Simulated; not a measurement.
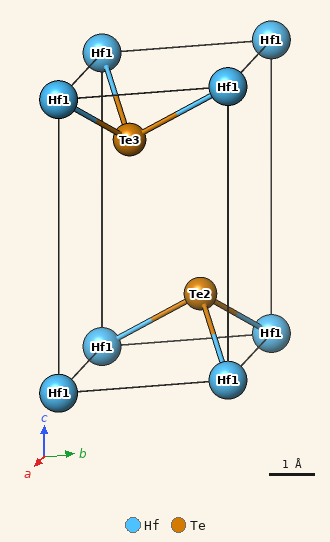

Fig. 1: The structure (ball-and-stick view of the cell of the calculation, seen slightly off an axis; atoms are numbered from 1 in the order of the input).

# Run report: HfTe$_{2}$, single-point calculation

System: HfTe$_{2}$ (P-3m1, 3 atoms in the cell).
Method: DFT, PBE, plane waves, PAW.

The structure derives from a Materials Project entry. The run did not end well. Figures and captions count atoms from 1; the log counts them from 0 in places.

## Input
```yaml
crystal:
  lattice:
    - [3.985732844, 0.0, 0.0]
    - [-1.9928664221, 3.4517458957, 0.0]
    - [0.0, 0.0, 6.9151332236]
  atoms:
    - { symbol: Hf, position: [0.0, 0.0, 0.0] }
    - { symbol: Te, position: [0.33333333, 0.66666667, 0.2037610559] }
    - { symbol: Te, position: [0.66666667, 0.33333333, 0.7962389441] }
basis:
  ecutwfc: 420
kpoints:
  mp_grid: { grid: [12, 12, 6] }
hamiltonian:
  xc: pbe
scf:
  occupations: { method: gaussian, width: 0.1 }
  lower_state_search: standard
output:
  forces: true
  eigenvalues: true
  stress: true
magnetization:
  spin_polarized: true
```

Run on 1 thread of an x86-64 CPU, shared host.

Command:
```bash
dft run input.yaml --threads 1 --pin off --max-ram 1331MiB --backend cpu --events-out ev --progress --plain --runs-dir out
```

## What the program printed
```
Engine: dft, x86_64-unknown-linux-gnu
Pseudopotentials: kind: paw
Pseudopotential: Hf, paw, valence charge 26, recommended cutoff 420 eV (normal), Hf.paw
Pseudopotential: Te, paw, valence charge 16, recommended cutoff 420 eV (normal), Te.paw
Functional definition: PBE
  parameter kappa = 0.804
  parameter beta = 0.06672455060314922
  exchange = pbe_x(kappa = kappa, mu = beta*pi^2/3)
  correlation = pbe_c(beta = beta)
Crystal: 3 atoms, lattice volume = 95.137 Å³
Basis set: ecut = 420 eV, 1919 PW (Γ), exchange–correlation on 54×54×96 points (8 copies of the dense FFT grid, shifted against one another)
Bands: 35, of which v1, the nominal top of the filled ones, is band 29 counted from 1 (28 counted from 0)
Symmetry: 12 space group operations
Space group: P-3m1 (ITA 164), of the structure as read, at distance tolerance 4.6e-5 Å
k-points: 100 of 864
Non-local potential: Hf, projectors of the file, l = 0: 3, l = 1: 2, l = 2: 2, l = 3: 3
Non-local potential: Te, projectors of the file, l = 0: 2, l = 1: 2, l = 2: 2, l = 3: 2
PAW form: soft (Blöchl's): semilocal exchange-correlation on the pseudo side does not see the compensation charge
PAW one-centre angular grid: Hf, 590 points (default); XC on 64 Gauss nodes
PAW one-centre angular grid: Te, 590 points (default); XC on 64 Gauss nodes
Initial density: superposition of atomic densities (chi_scale 0.1, normalization cell, long waves kept (reshape's long-wave potential 0.08 eV rms))
Initial wavefunctions: pseudopotential atomic-orbital guess
Functional: x = pbe(κ = 0.804, μ = 0.2195149727645171), c = pbe(β = 0.06672455060314922)
SCF iter   1: F=—  HF=-29686.527454 eV  |F-HF|=—  |Δ(HF+E_count)|=         —  Δρ=4.43e-2 (↑4.43e-2 ↓4.43e-2)  dr2=2.87e1  dr2_m=0.00e0  M=0.000 μB ∫|m|=0.000 μB  β_m=0.30  ethr=3.10e-3  ⟨swp⟩=6.2  Hψ=13570  notcnv=0
preconditioner: auto → none  [metal: Δε(μ)=0.011 eV  Ē_g=12.974 eV  σ=0.100 eV  W_gap=0.06  n_scr=22 (ndim 8)  ℏωp=20.9 eV  f_vac=0.178  D(μ)=2.60/eV (n_scr^D=22)  sad-step TF]
SCF iter   2: F=—  HF=-29683.729621 eV  |F-HF|=—  |Δ(HF+E_count)|=    2.80e0  Δρ=2.11e-2 (↑2.11e-2 ↓2.11e-2)  dr2=7.08e0  dr2_m=0.00e0  M=0.000 μB ∫|m|=0.000 μB  β_m=0.40  ethr=3.10e-3  ⟨swp⟩=3.0  Hψ=6726  notcnv=0  defer=106
SCF iter   3: F=—  HF=-29682.504277 eV  |F-HF|=—  |Δ(HF+E_count)|=    1.23e0  Δρ=7.50e-3 (↑7.50e-3 ↓7.50e-3)  dr2=1.82e-1  dr2_m=0.00e0  M=0.000 μB ∫|m|=0.000 μB  β_m=0.39  ethr=3.10e-3  ⟨swp⟩=3.7  Hψ=8298  notcnv=0  defer=113
SCF iter   4: F=—  HF=-29682.474038 eV  |F-HF|=—  |Δ(HF+E_count)|=   3.02e-2  Δρ=3.72e-3 (↑3.72e-3 ↓3.72e-3)  dr2=3.47e-2  dr2_m=0.00e0  M=0.000 μB ∫|m|=0.000 μB  β_m=0.57  ethr=3.13e-4  ⟨swp⟩=2.4  Hψ=7461  notcnv=0  defer=117
SCF iter   5: F=—  HF=-29682.493801 eV  |F-HF|=—  |Δ(HF+E_count)|=   1.98e-2  Δρ=1.47e-3 (↑1.47e-3 ↓1.47e-3)  dr2=1.88e-2  dr2_m=0.00e0  M=0.000 μB ∫|m|=0.000 μB  β_m=0.64  ethr=5.98e-5  ⟨swp⟩=2.0  Hψ=6756  notcnv=0  defer=117
SCF iter   6: F=—  HF=-29682.492348 eV  |F-HF|=—  |Δ(HF+E_count)|=   1.45e-3  Δρ=4.15e-4 (↑4.15e-4 ↓4.15e-4)  dr2=1.36e-3  dr2_m=0.00e0  M=0.000 μB ∫|m|=0.000 μB  β_m=0.58  ethr=3.25e-5  ⟨swp⟩=2.6  Hψ=4541  notcnv=0  defer=117
SCF iter   7: F=—  HF=-29682.491968 eV  |F-HF|=—  |Δ(HF+E_count)|=   3.80e-4  Δρ=1.53e-4 (↑1.53e-4 ↓1.53e-4)  dr2=1.53e-4  dr2_m=0.00e0  M=0.000 μB ∫|m|=0.000 μB  β_m=0.75  ethr=2.34e-6  ⟨swp⟩=2.0  Hψ=4876  notcnv=0  defer=117
SCF iter   8: F=—  HF=-29682.491954 eV  |F-HF|=—  |Δ(HF+E_count)|=   1.42e-5  Δρ=4.11e-5 (↑4.11e-5 ↓4.11e-5)  dr2=4.48e-6  dr2_m=0.00e0  M=0.000 μB ∫|m|=0.000 μB  β_m=0.79  ethr=2.64e-7  ⟨swp⟩=2.0  Hψ=6283  notcnv=0  defer=117
SCF iter   9: F=—  HF=-29682.491954 eV  |F-HF|=—  |Δ(HF+E_count)|=   5.44e-7  Δρ=6.91e-6 (↑6.91e-6 ↓6.91e-6)  dr2=5.37e-7  dr2_m=0.00e0  M=0.000 μB ∫|m|=0.000 μB  β_m=0.75  ethr=7.73e-9  ⟨swp⟩=2.0  Hψ=5224  notcnv=0  defer=117
iter 10 met the thresholds in force, and the SCF goes on: an eigenvalue changes by 0.88 meV, over its tolerance of 0.50 meV (output.eigenvalues, Limitations)
SCF iter  10: F=-29682.491954 eV  HF=-29682.491954 eV  |F-HF|=1.90e-8  |Δ(HF+E_count)|=   1.26e-7  Δρ=1.73e-6 (↑1.73e-6 ↓1.73e-6)  dr2=2.04e-8  dr2_m=0.00e0  M=0.000 μB ∫|m|=0.000 μB  β_m=0.77  ethr=1.72e-10  ⟨swp⟩=11.8  Hψ=15537  notcnv=0
SCF iter  11: F=-29682.491954 eV  HF=-29682.491954 eV  |F-HF|=7.89e-10  |Δ(HF+E_count)|=   4.26e-9  Δρ=3.80e-7 (↑3.80e-7 ↓3.80e-7)  dr2=7.75e-10  dr2_m=0.00e0  M=0.000 μB ∫|m|=0.000 μB  ethr=3.51e-11  ⟨swp⟩=2.0  Hψ=10882  notcnv=0
SCF 1 converged in 11 iterations: F = -29682.491954 eV  dr2 = 7.75e-10
```

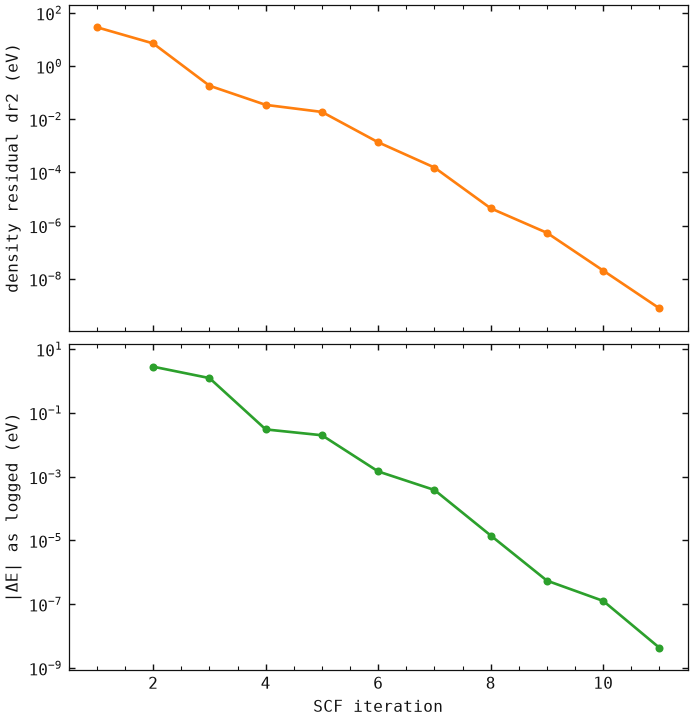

Fig. 2: Convergence of the self-consistent field: density residual dr2 and size of the energy change against the SCF iteration. The run ended after 11 iterations.

```
  greatest PAW one-centre occupation: 0.998 electrons in one spin orbital (limit 2), on the Hf atom at site 0 (counted from 0), in its partial waves of l = 0
```

## What the run reported

```tsv
quantity	value
outcome	stopped at the time limit
space group (tolerance 0.01 Å)	P-3m1 (164)
wall time	86 s
peak memory	0.92 GiB
```

Settings chosen away from the usual ones: magnetization set to {"spin_polarized": true}; scf.lower_state_search set to standard. The run was cut off by its time limit, so the output is incomplete. The program warns: spin is on but no starting moments are given.
